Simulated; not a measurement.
## SiC: single-point calculation (part 2 of 2)

The same run, continued: SiC (slab, 24 atoms in the cell); DFT PBE+D3(BJ), scalar-relativistic, plane waves, PAW, no spin polarisation; cutoff 420 eV, 3×3×1 k-mesh, Gaussian smearing of 0.05 eV. The structure derives from an entry of the Crystallography Open Database. It belongs to a series of runs on one base structure; here: the slab at its places in the relaxed adsorbed structure.

Geometry of the input (Å; fractional positions):
```
6.1500  0.0000  0.0000
-3.0750  5.3261  0.0000
0.0000  0.0000  24.8886
C  0.5000  0.0000  0.3214
C  0.5000  0.5000  0.3214
C  0.0000  0.0000  0.3214
C  0.0000  0.5000  0.3214
Si 0.1667  0.8333  0.3467
Si 0.1667  0.3333  0.3467
Si 0.6667  0.8333  0.3467
Si 0.6667  0.3333  0.3467
C  0.6667  0.8333  0.4223
C  0.6667  0.3333  0.4223
C  0.1667  0.8333  0.4223
C  0.1667  0.3333  0.4223
Si 0.3329  0.6662  0.4459
Si 0.3329  0.1667  0.4459
Si 0.8348  0.6674  0.4454
Si 0.8344  0.1672  0.4455
C  0.8342  0.6670  0.5244
C  0.8308  0.1654  0.5247
C  0.3369  0.6671  0.5242
C  0.3368  0.1697  0.5242
Si 0.5043  0.5021  0.5505
Si 0.4972  -0.0015  0.5474
Si 0.0008  0.5001  0.5419
Si 0.0007  0.0005  0.5419
```

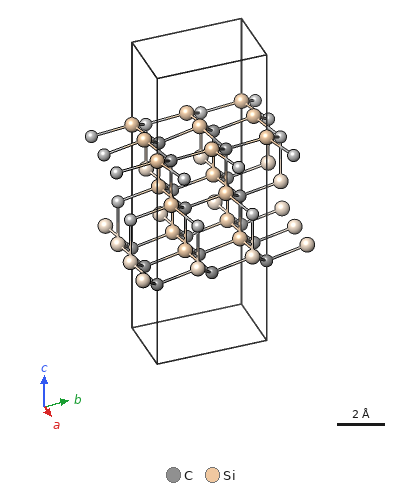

Figure 1. The structure as given in the input (ball-and-stick view of the cell of the calculation, with the vacuum cut short, seen slightly off an axis; neighbours outside the cell are drawn fainter).

### Output, continued
```
--- Per-component energies (eV) ---
  E_band       = -682.309738
  E_kinetic    = 1596.663324
  E_local      = -53744.112008  (includes V_loc(G=0)·N_el)
  E_nonlocal   = 628.827108
  E_hartree    = 26117.798643
  E_xc         = -1252.162219
  E_vxc        = -1293.251748  (∫ρ·V_xc dr)
  E_paw        = -7341.799374  (= ΣΔE_a)
  E_vpaw       = -106.486516  (= ΣTr[D̂ρ^β])
  E_aug_tail   = 0.000154  (compensation charges beyond the density's cutoff)
  E_efield     = 0.023412  (sawtooth field / dipole correction)
  E_vefield    = 0.447689  (∫n·V_field dr)
  E_ewald      = 23364.844241
  E_disp       = -5.538142  (pairwise vdW)
  E_smearing   = -0.012989  (= −TS)
  E_closure    = -0.000000  (closes the sum)
  Σ components = -10635.467850   (vs F -10635.467850, Δ=0.00e0)
--- Forces (eV/Å), atoms counted from 1 ---
  atom   1  C      0.08430663     0.04790702     2.17402982
  atom   2  C      0.05201358     0.03055687     2.19399503
  atom   3  C     -0.07069688    -0.01398785     2.15643975
  atom   4  C     -0.04691172    -0.05402057     2.15633215
  atom   5  Si     0.00782212     0.00454033    -3.24391220
  atom   6  Si     0.00124710     0.00075266    -3.24707048
  atom   7  Si    -0.00553199     0.00253981    -3.20942183
  atom   8  Si    -0.00064086    -0.00603533    -3.20915860
  atom   9  C     -0.04260584    -0.06182512     1.08713173
  atom  10  C     -0.07674831    -0.00799636     1.08674972
  atom  11  C      0.14926982     0.08736892     0.90197224
  atom  12  C      0.10373491     0.05896724     0.95396723
  atom  13  Si     0.08937244     0.07761328    -0.04344669
  atom  14  Si     0.11356247     0.03793202    -0.04248489
  atom  15  Si    -0.17097641    -0.09863945    -0.03158498
  atom  16  Si    -0.16351930    -0.09415657    -0.06154932
  atom  17  C     -0.02321823    -0.00903680     0.07300954
  atom  18  C      0.02470045     0.01233011     0.13591950
  atom  19  C     -0.12420097    -0.16862775     0.25244670
  atom  20  C     -0.20622834    -0.01813340     0.25276758
  atom  21  Si    -0.25797558    -0.15464343     0.01130119
  atom  22  Si     0.07389603     0.04611419    -0.01756864
  atom  23  Si     0.26417282     0.10632457    -0.16511944
  atom  24  Si     0.22515446     0.17415468    -0.16463250
  max |Σ_I F_I| component: 1.13e-4 eV/Å
--- Band table (eV; the first three rows and the last of 5) ---
  k-point 0: bands = ["-16.9741", "-15.5512", "-13.8339", "-13.7455", "-13.6756", "-13.3638", "-13.0091", "-12.9865", "-12.9859", "-10.9370", "-10.9345", "-10.9305", "-10.2801", "-10.1582", "-10.0394", "-9.1755", "-9.1681", "-9.1443", "-8.8669", "-7.8698", "-7.8589", "-7.8568", "-5.6004", "-5.4158", "-5.4112", "-5.3891", "-5.0773", "-5.0242", "-4.9587", "-4.4472", "-4.4407", "-4.4238", "-4.0050", "-3.9806", "-3.9760", "-3.1848", "-3.1670", "-2.4365", "-2.4248", "-2.0803", "-2.0764", "-2.0746", "-1.6246", "-0.9317", "-0.9013", "-0.8643", "-0.6583", "-0.6518", "-0.6399", "-0.5522", "-0.5518", "-0.0913", "0.9224", "0.9264", "0.9672", "2.3776", "2.3806", "2.4021", "3.3249", "3.4414", "3.4524", "3.4883", "3.6789", "4.3987", "4.5793", "4.7203", "4.8222", "4.8563", "5.4165", "5.4244", "5.5571", "5.6330"]
  k-point 1: bands = ["-16.5023", "-15.1657", "-15.0988", "-14.0145", "-13.9976", "-13.8466", "-12.9718", "-12.9639", "-12.9118", "-11.6946", "-10.8542", "-10.8530", "-9.5238", "-9.4920", "-8.7907", "-8.7814", "-8.6915", "-8.4890", "-7.9411", "-7.1956", "-7.1910", "-6.6359", "-6.4540", "-6.4166", "-5.6554", "-5.5931", "-5.5033", "-5.4844", "-5.3654", "-5.3490", "-4.8101", "-4.6613", "-4.2743", "-4.1456", "-4.1408", "-4.0602", "-3.7802", "-3.6556", "-3.2373", "-3.2321", "-2.8917", "-2.3652", "-1.7607", "-1.1683", "-1.0097", "-0.9839", "-0.8015", "-0.7833", "-0.4239", "-0.3840", "-0.2098", "-0.0351", "1.4256", "2.3229", "2.3624", "2.9302", "3.2130", "3.6197", "3.6456", "3.8146", "4.1606", "4.1977", "4.3110", "4.4238", "4.6793", "5.0111", "5.1323", "5.1438", "5.5128", "5.5723", "5.8677", "5.9938"]
  k-point 2: bands = ["-16.5061", "-15.1846", "-15.0617", "-14.0577", "-13.9591", "-13.8577", "-12.9997", "-12.9349", "-12.9137", "-11.6943", "-10.8559", "-10.8513", "-9.6211", "-9.3859", "-8.7907", "-8.7522", "-8.7412", "-8.4877", "-7.9257", "-7.1988", "-7.1896", "-6.6378", "-6.4427", "-6.3994", "-5.6565", "-5.5645", "-5.5181", "-5.5086", "-5.3567", "-5.3256", "-4.8223", "-4.7279", "-4.2879", "-4.1563", "-4.1075", "-4.0580", "-3.8342", "-3.5897", "-3.2393", "-3.2295", "-2.8820", "-2.3660", "-1.7598", "-1.1759", "-1.0089", "-0.9602", "-0.7960", "-0.7930", "-0.4086", "-0.3499", "-0.3250", "0.0198", "1.4027", "2.2418", "2.4547", "2.9240", "3.2296", "3.5319", "3.7187", "3.8054", "4.1305", "4.1788", "4.3388", "4.4789", "4.6860", "5.0115", "5.0675", "5.1858", "5.4933", "5.5824", "5.8796", "5.9165"]
  k-point 4: bands = ["-16.5023", "-15.1658", "-15.0987", "-14.0143", "-13.9977", "-13.8466", "-12.9717", "-12.9642", "-12.9118", "-11.6946", "-10.8542", "-10.8530", "-9.5245", "-9.4909", "-8.7904", "-8.7817", "-8.6918", "-8.4889", "-7.9410", "-7.1954", "-7.1910", "-6.6362", "-6.4542", "-6.4167", "-5.6555", "-5.5929", "-5.5030", "-5.4846", "-5.3651", "-5.3490", "-4.8103", "-4.6613", "-4.2744", "-4.1456", "-4.1412", "-4.0602", "-3.7802", "-3.6553", "-3.2373", "-3.2322", "-2.8916", "-2.3652", "-1.7607", "-1.1684", "-1.0097", "-0.9838", "-0.8012", "-0.7833", "-0.4238", "-0.3840", "-0.2100", "-0.0349", "1.4256", "2.3227", "2.3629", "2.9301", "3.2131", "3.6202", "3.6455", "3.8146", "4.1601", "4.1977", "4.3106", "4.4239", "4.6790", "5.0111", "5.1322", "5.1439", "5.5132", "5.5723", "5.8676", "5.9933"]
```

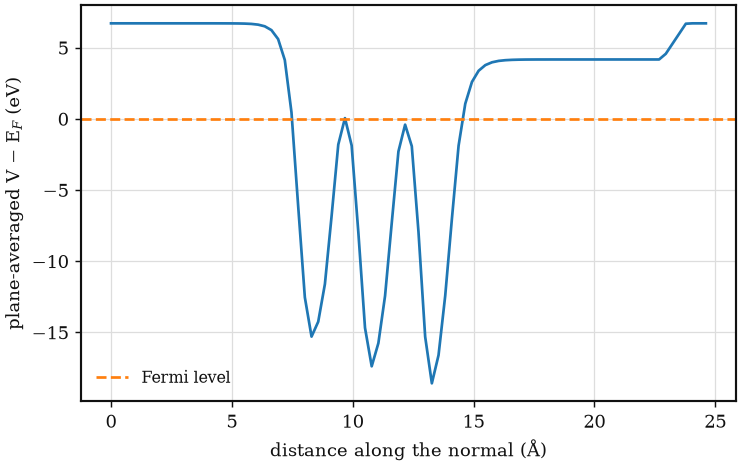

Figure 2. Plane average of the electrostatic potential energy of an electron across the cell, from the Fermi level. The vacuum level lies 4.17 eV above the Fermi level on the upper side and 6.71 eV on the lower.

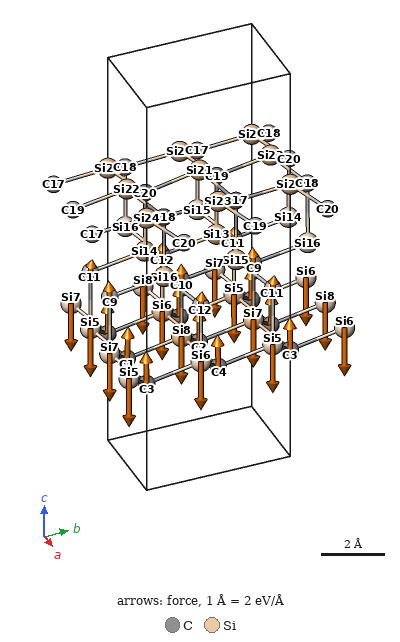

Figure 3. Forces on the atoms as orange arrows (ball-and-stick view of the cell of the calculation, with the vacuum cut short, seen slightly off an axis; neighbours outside the cell are drawn fainter; atoms are numbered from 1 in the order of the input); the smallest are left out. The largest act on Si6 (3.25 eV/Å); Si5 (3.24 eV/Å); Si7, Si8 (3.21 eV/Å); C2 (2.19 eV/Å), among others. The geometry is not a stationary point of this energy.

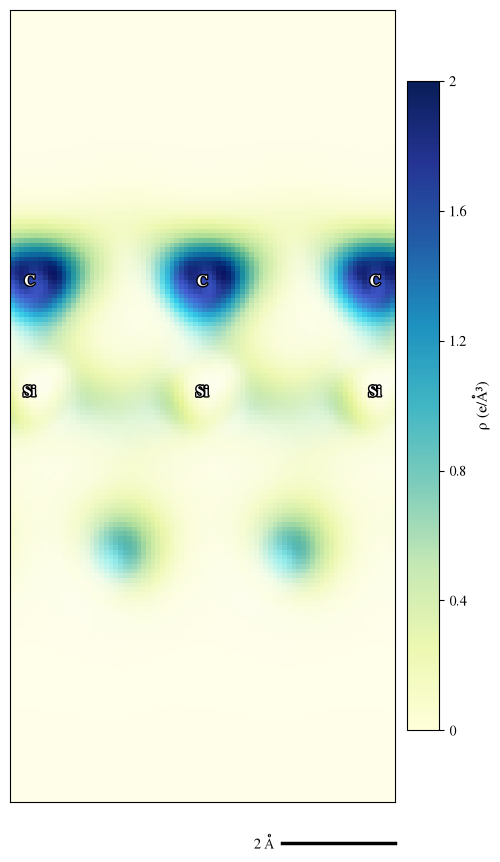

Figure 4. Valence charge density (pseudo) on the (100) plane of the calculation cell, a cut from vacuum to vacuum. The plane passes through Si and C nuclei. Si–C (1.97 Å): ρ is about 0.71 e/Å³ halfway. The density dies away to nearly zero in the vacuum. The fields are those of the smooth PAW valence density.

Run time: the PBE+D3(BJ) single point behind this (24 atoms in its input) needed 23 s of wall time on 2 threads of Intel Xeon Platinum 8375C (Ice Lake), with a peak memory of 1.1 GiB. Command: `dft run input.yaml --threads 2 --pin off --max-ram 6144MiB --backend cpu --events-out ev --progress --plain --runs-dir out`. The host was shared with other jobs. The program was a development build.
